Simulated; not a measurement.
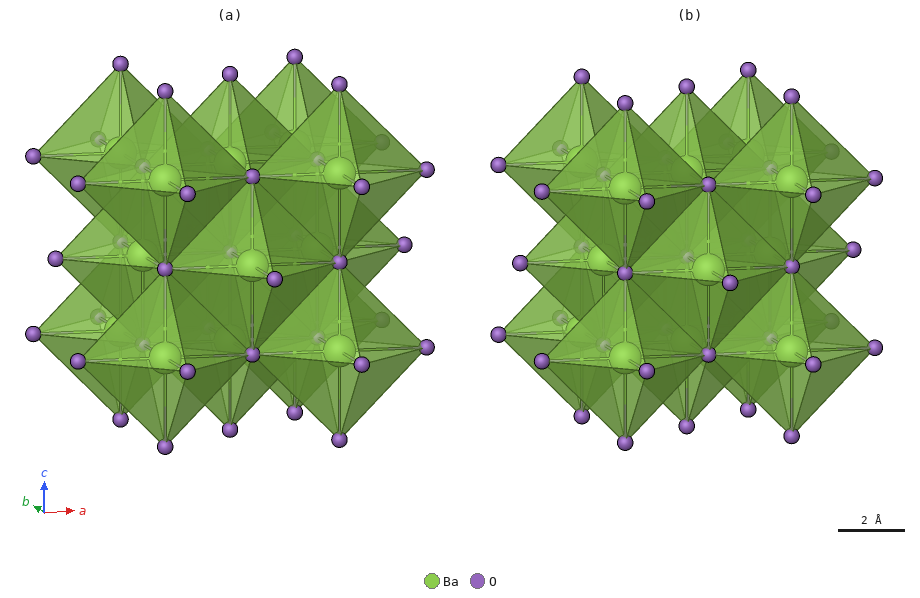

Left: a symmetric starting cell of BaO. Right: the same structure after one change, at the same scale. A polyhedral model of the conventional cell (4 times the calculation's cell), seen slightly off an axis. Lengths and directions refer to the drawn axes.

All numbers below come from DFT PBE, scalar-relativistic, plane waves, PAW. Set-up: plane-wave cutoff 420 eV; k-point mesh 8 × 8 × 8; occupations gaussian; smearing width 0.02 eV; no spin polarisation.

> What distinguishes the right structure from the left one?

The cell is strained by −3.0 % along b and −4.5 % across it (volume −11.5 %), the atoms keeping their fractional coordinates. No relaxation follows. The starting cell wasn't computed here and needn't be at equilibrium, so pressure and forces aren't due to the change alone.

> And its effect?

The pressure is 16.3 GPa (not all of it need come from the change, since the unchanged cell can be under pressure at this level too). The principal stresses (compression positive) are 14.6 GPa along b and 17.2 GPa across it. All forces vanish by symmetry. Among the bonded contacts that change: Ba–O 2.750 → 2.626 to 2.668 Å. The space group (tolerance 0.01 Å) goes from Fm-3m (No. 225) to I4/mmm (No. 139).

Time and hardware: the PBE single point behind this (2 atoms in its input) took 1.2 s of wall time on one thread (processor not recorded). Command: `dft run input.yaml --threads 1 --pin off --max-ram 1331MiB --backend cpu --events-out ev --progress --plain --runs-dir out`. The program was a development build.
